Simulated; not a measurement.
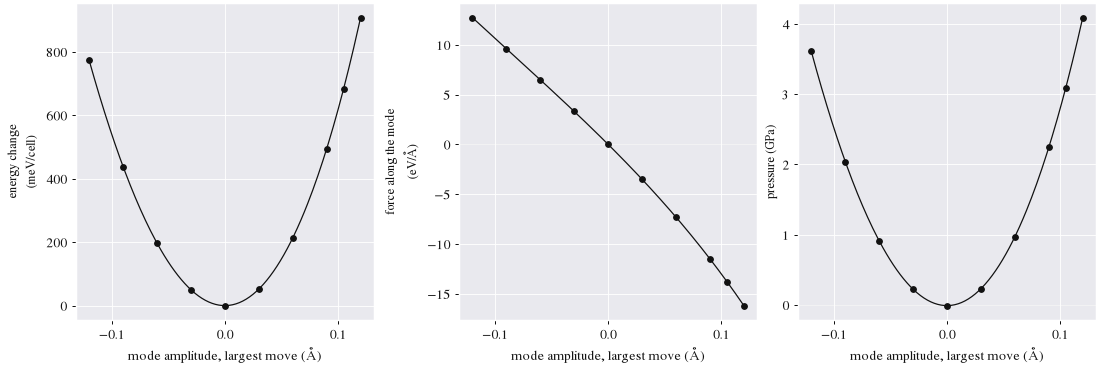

Plotted: energy change, force along the mode and pressure against mode amplitude for Al₂O₃, space group R-3 (No. 148).

Structure:
```xyz
10
Lattice="2.3857 1.3774 4.4309 -2.3857 1.3774 4.4309 0.0000 -2.7547 4.4309" Properties=species:S:1:pos:R:3 pbc="T T T"
Al    0.0000    0.0000    0.0000
Al    0.0000    0.0000    6.6464
Al    0.0000    0.0000    9.2207
Al    0.0000    0.0000    4.0720
O     0.6843   -1.2913    5.4281
O     1.4604   -0.0530    7.8646
O    -0.7761   -1.2383    7.8646
O     0.7761    1.2383    5.4281
O    -1.4604    0.0530    5.4281
O    -0.6843    1.2913    7.8646
```

Displacement pattern for amplitude 1 (x, y, z for each atom, in the order of the cell):
```json
{"atom": "Al1", "x": "0.00", "y": "0.00", "z": "0.00"}
{"atom": "Al2", "x": "0.00", "y": "0.00", "z": "0.00"}
{"atom": "Al3", "x": "0.31", "y": "0.29", "z": "0.00"}
{"atom": "Al4", "x": "-0.31", "y": "-0.29", "z": "0.00"}
{"atom": "O5", "x": "-0.65", "y": "0.16", "z": "0.17"}
{"atom": "O6", "x": "0.36", "y": "0.79", "z": "0.50"}
{"atom": "O7", "x": "-0.31", "y": "0.07", "z": "-0.32"}
{"atom": "O8", "x": "0.31", "y": "-0.07", "z": "0.32"}
{"atom": "O9", "x": "-0.36", "y": "-0.79", "z": "-0.50"}
{"atom": "O10", "x": "0.65", "y": "-0.16", "z": "-0.17"}
```

Calculation: a normal mode of the cell frozen into a crystal at growing amplitude, by plane-wave density functional theory with PAW datasets, free energies less that of the undisturbed cell, pressure positive in compression; scalar-relativistic. Level: LDA, no spin polarisation.

wave cutoff 420 eV; k mesh 6×6×6; occupations Gaussian; smearing width 0.05 eV; k shift (0, 0, 0) (mesh steps); start relaxed.

Is the starting structure at a minimum along this coordinate?

Yes: the energy rises on both sides of the starting structure, which is therefore a minimum along this path.

How does the force along the mode vary with mode amplitude?

It falls from 12.7 eV/Å at mode amplitude −0.120 Å to −16.2 eV/Å at 0.120 Å, and changes sign near 0.000 Å.

What does the pressure do across the range?

It goes from 3.609 GPa at mode amplitude −0.120 Å to 4.091 GPa at 0.120 Å, not monotonically, with a low of −0.010 GPa at 0.000 Å.

Timing: 10 of the runs behind this (LDA single point; inputs of 10 atoms) needed 2.8 to 7.4 s of wall time each (median 6.5 s), on 2 threads of virtual AMD Turin (Zen 5). Launch command: `dft run input.yaml --threads 2 --pin off --max-ram 5120MiB --backend cpu --events-out ev --progress --plain --runs-dir out`. The hosts were shared, and the program was a development build.
